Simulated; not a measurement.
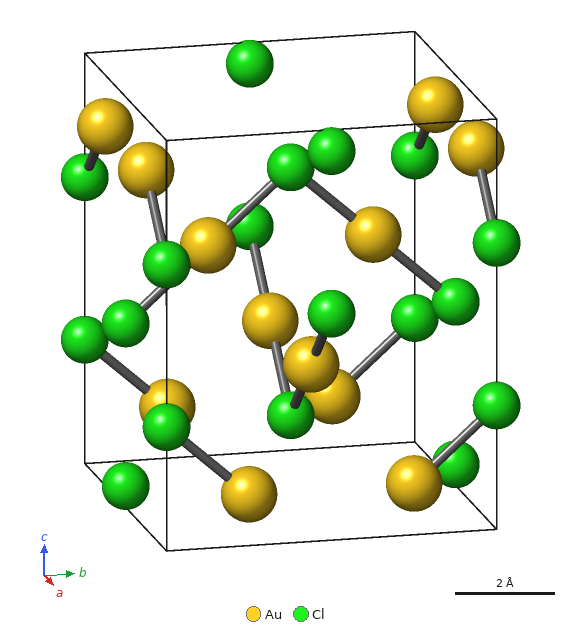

We look at a ball-and-stick model of the crystal slightly off an axis. One conventional unit cell is framed, with atoms on its boundary repeated.

The composition is AuCl.

Which atoms are bonded to Cl?

Answer. Each Cl has two Au in a bent arrangement at about 2.3 Å.

What is Au bonded to?

Answer. Each Au has two Cl in a linear arrangement at about 2.3 Å.

In how many dimensions do the bonds extend?

Answer. The bonds build AuCl chains.

The model was built from a structure listed in the Materials Project. Earlier steps of the study may have refined or changed the cell and positions. An electronic-structure calculation with the program was run on it.

Time and hardware: a run of the PBE+D3(BJ) single point behind this (8 atoms in its input) needed 3.9 s on 4 threads of Arm Neoverse V1, with a peak memory of 0.64 GiB. The host was shared, and the program was a development build.
